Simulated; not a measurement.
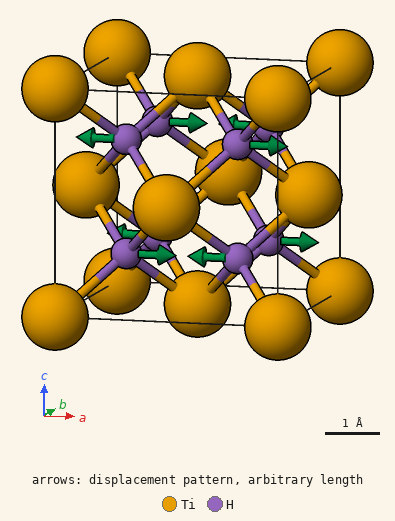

Lattice vibrations of solid TiH2, at the zone centre. The optical levels lie at 1186 (×3), 1339 (×3) cm⁻¹. One mode is drawn. The green arrows are the displacements of the atoms (eigenvector over the root of the mass), of arbitrary overall length and sign. Style: ball-and-stick. Shown: the conventional cell (4 times the calculation's cell), slightly off an axis. Lengths and directions refer to the drawn axes.

Level of theory: DFT LDA, scalar-relativistic, plane waves, PAW. Set-up: plane-wave cutoff 420 eV; k-point mesh 18 × 18 × 18; occupations fermi dirac; smearing width 0.15 eV; no spin polarisation.

The frequencies depend somewhat on the k-mesh and the smearing.

**To which level does it belong?**

The level at 1339 cm⁻¹. This is the T₂g mode (triply degenerate; one member of the set is drawn), the highest optical level, Raman-active by symmetry. The Ti atoms stay at rest; atoms of one kind move against one another, with no net shift of their sublattice.

Run time: a run of the LDA phonon calculation behind this took 74 s of wall time on one thread of Arm Neoverse V2, with a peak memory of 0.87 GiB. The command was `dft run input.yaml --threads 1 --pin off --max-ram 3072MiB --backend cpu --events-out ev --progress --plain --runs-dir out`. The host was shared, and the program was a development build.
